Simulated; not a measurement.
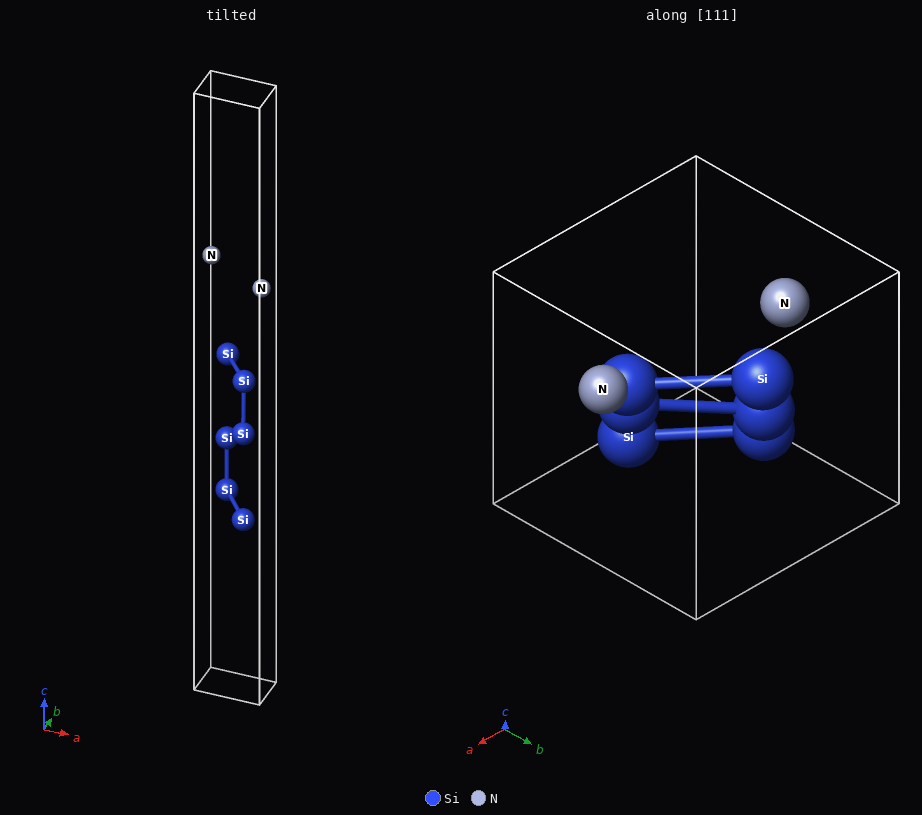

We look at a ball-and-stick model of the crystal slightly off an axis and along [111]. Atoms at the boundary of the simulation cell (the box) are drawn once for each face, edge or corner they touch. Cell: a = 3.825 Å, b = 3.825 Å, c = 27.221 Å, α = 90.00°, β = 90.00°, γ = 120.00°.

The stoichiometry is Si3N. Counting shared atoms by their share gives 6 Si, 2 N, or 8 atoms. N is coordinated by one N at about 1.1 Å. The coordination, counted out to bonding distance, is Si 3 to 4 (mean 3.7).

The cell started as a structure based on an entry of the Materials Project, from which, or from its relaxed cell, a slab was cut and an adsorbate added. The atoms were relaxed in a fixed cell with the program, DFT PBEsol, scalar-relativistic, plane waves, PAW, but for three held in place.

Some atoms or directions were held in place while the rest relaxed, and force components of up to 0.6 eV/Å remain.

The PBEsol relaxation behind this (8 atoms in its input) took 2.7 min on one thread of AMD EPYC 9R45 (Zen 5), with a peak memory of 0.63 GiB. The host was shared, and the program was a development build.
